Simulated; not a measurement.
```
Zn S Se
1.0
     5.73176   -5.73176    5.73176
    -5.73176    5.73176    5.73176
    -5.73176   -5.73176   -5.73176
Zn S Se
16 1 15
Direct
  0.25000 0.75938 0.00000
  0.50116 0.75069 0.75069
  0.74953 0.74884 0.49953
  0.00938 0.00000 0.00000
  0.25000 0.00000 0.75938
  0.00069 0.75069 0.25116
  0.75047 0.24931 0.00000
  0.49931 0.00000 0.50047
  0.75047 0.00000 0.24931
  0.00069 0.25116 0.75069
  0.49931 0.50047 0.00000
  0.25000 0.24931 0.50047
  0.74953 0.49953 0.74884
  0.49062 0.24062 0.24062
  0.99884 0.49953 0.49953
  0.25000 0.50047 0.24931
  0.25000 0.00000 0.00000
  0.49830 0.00000 0.75094
  0.75000 0.00000 0.50000
  0.00094 0.24830 0.00000
  0.25000 0.24830 0.75094
  0.00094 0.00000 0.24830
  0.75000 0.50000 0.00000
  0.49906 0.24906 0.49737
  0.74737 0.24906 0.24906
  0.00170 0.50263 0.75170
  0.49830 0.75094 0.00000
  0.25000 0.50000 0.50000
  0.75263 0.75170 0.75170
  0.49906 0.49737 0.24906
  0.00170 0.75170 0.50263
  0.25000 0.75094 0.24830
```

All numbers below come from an electronic-structure code, DFT PBE, scalar-relativistic, plane waves, PAW.

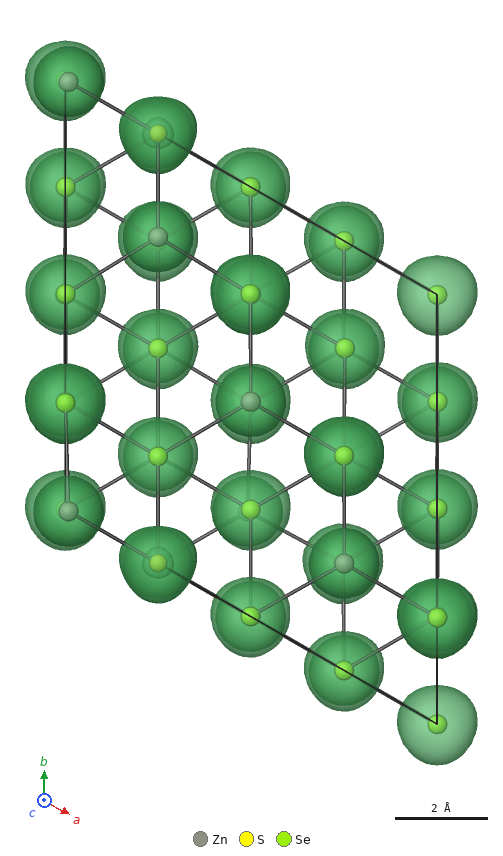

Zn16Se15S (cell with a defect). Isosurface of the valence charge density (pseudo) at 0.8 e/Å³ (green), seen along the c axis. Sticks mark near contacts.

Core electrons are frozen (PAW), and the valence fields are smoothed inside the atomic spheres.

**What does this surface tell about the bonding?**

At this value the density breaks into separate islands; it holds about 75 % of the electrons treated as valence. It bridges none of the near contacts. It is pinched off along the sampled Zn–S (2.39 Å) and Zn–Se (2.48 Å) contacts. On the grid the lowest density along these lines, outside the cores, is 0.44 e/Å³ (Zn–S, 2.39 Å) and 0.38 e/Å³ (Zn–Se, 2.48 Å).

**Does the calculation make it a metal, or give it a gap?**

It is gapped, with a Kohn–Sham gap of 2.9 eV at the computed k-points, an upper bound to the gap of this method.

The PBE relaxation behind this (32 atoms in its input) took 44 s on 8 threads of Arm Neoverse V1, with a peak memory of 2.3 GiB. Command: `dft run input.yaml --threads 8 --pin off --max-ram 16384MiB --backend cpu --events-out ev --progress --plain --runs-dir out`. The host was shared, so the time is rough. The program was a development build.
